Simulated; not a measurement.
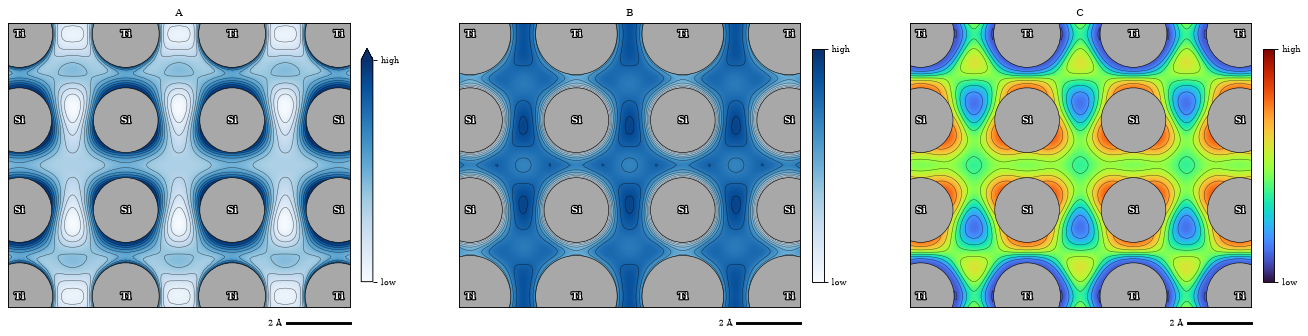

TiSi2: 3 fields on the (100) plane of the conventional cell, with unlabelled colour scales. Grey discs cover the atomic cores.

Space group Immm; a cell that goes back to a database of computed crystals (as listed there, or changed since), not necessarily the ambient phase; computed without spin polarisation.

All numbers below come from DFT r2SCAN, scalar-relativistic, plane waves, PAW.

Q: Which field does each panel show? The fields are: electron localisation function, electrostatic potential energy of an electron and valence pseudo-density.

A: Panel A: valence pseudo-density. Panel B: electrostatic potential energy of an electron (low next to the atoms, rising into the space between them). Panel C: electron localisation function. From the grid: Ti–Si (2.75 Å): ρ is about 0.28 e/Å³ halfway; the ELF peaks at about 0.75 in the valence shell of Si, 0.9 Å from its nucleus, and is about 0.45 at the midpoint.

Run time: the r2SCAN single point behind this (3 atoms in its input) took 3.7 min of wall time on one thread of Arm Neoverse V1, with a peak memory of 1.5 GiB. The host was shared, and the program was a development build.
